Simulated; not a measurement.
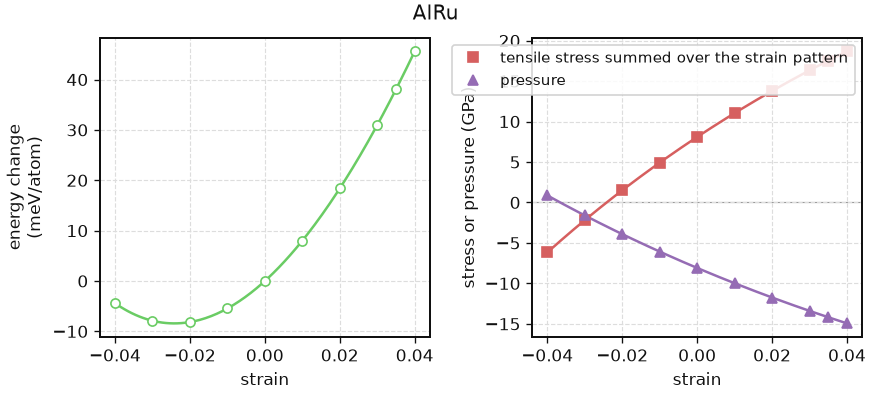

The figure shows the energy change, tensile stress summed over the strain pattern and pressure against strain for AlRu, space group Pm-3m (No. 221).

Cell as given: a = 2.992 Å, b = 2.992 Å, c = 2.992 Å, α = 90.00°, β = 90.00°, γ = 90.00°; 2 atoms.

Method: homogeneous strain of a crystal along one Voigt pattern with engineering shear, fractional coordinates fixed, by plane-wave density functional theory with PAW datasets, free energies less that of the undisturbed cell, pressure positive in compression; scalar-relativistic. Level: LDA, no spin polarisation.

wave cutoff 420 eV; k mesh 16×16×16; occupations Gaussian; smearing width 0.15 eV; k shift (0, 0, 0) (mesh steps); start as given; strain pattern (1, 0, 0, 0, 0, 0) (xx yy zz yz xz xy with engineering shear).

Tabulate the plotted points.

```csv
strain,energy change (meV/atom),tensile stress summed over the strain pattern (GPa),pressure (GPa)
-0.040,-4.41,-6.2,0.9
-0.030,-7.89,-2.2,-1.6
-0.020,-8.15,1.5,-3.9
-0.010,-5.45,4.9,-6.1
0.000,0.00,8.1,-8.1
0.010,8.01,11.0,-10.0
0.020,18.39,13.8,-11.7
0.030,30.98,16.3,-13.4
0.035,38.06,17.5,-14.2
0.040,45.62,18.7,-14.9
```

Caveats: reference crystal is not relaxed.

Time and hardware: 10 of the runs behind this (LDA single point; inputs of 2 atoms) needed 7.5 to 20 s of wall time each (median 15 s), on one thread of Intel Xeon at 2.5 GHz (Skylake/Cascade Lake). Launch command: `dft run input.yaml --threads 1 --pin off --max-ram 2560MiB --backend cpu --events-out ev --progress --plain --runs-dir out`. The hosts were shared, and the program was a development build.
